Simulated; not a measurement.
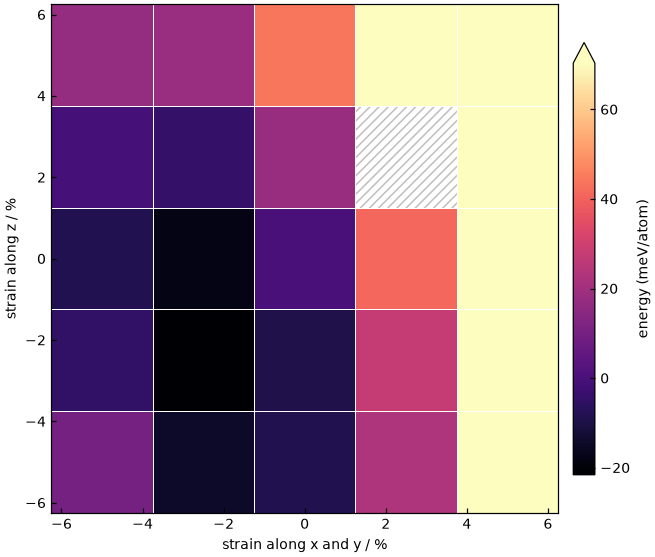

Energy landscape of Ca2NCl (R-3m, No. 166; 4 atoms in the cell). The cell is strained homogeneously, by one strain along x and y and another along z, with fractional coordinates fixed (x along [1 0 0], z along [0 0 1] of the conventional cell). The first coordinate is: strain along x and y; the second: strain along z. Grid: 5 × 5 points. At 1 point there is no value. Points are written as (first, second). Energies are in meV/atom, from the unstrained cell. The reference cell is the one listed in the database, not relaxed at this level. Computed with DFT LDA, scalar-relativistic, plane waves, PAW. Settings: cutoff 420 eV, k-mesh 9×9×9, gaussian smearing 0.05 eV, no spin polarisation.

Drawn: one coloured cell a grid point, one colour for all values above the top of the scale, hatched blanks where no value was computed. 

> What does the map say about the system?

The lowest grid point is at (−2.5 %, −2.5 %), −22 meV/atom from the unstrained cell. It is the only kind of minimum in the scanned range. The highest grid point, (5.0 %, 5.0 %), lies 178 meV/atom above the lowest. The gap on the k-mesh is 2.2 eV at the lowest point and runs from 1.9 to 2.3 eV over the map.

The values on the grid:

```
strain along z ↓, strain along x and y →  −5.0  −2.5  0.0  2.5  5.0
                                     5.0    17    18   44   91  156
                                     2.5    −1    −5   18    –  125
                                     0.0    −9   −18    0   41  101
                                    −2.5    −5   −22   −9   28   85
                                    −5.0    10   −15   −9   23   75
```
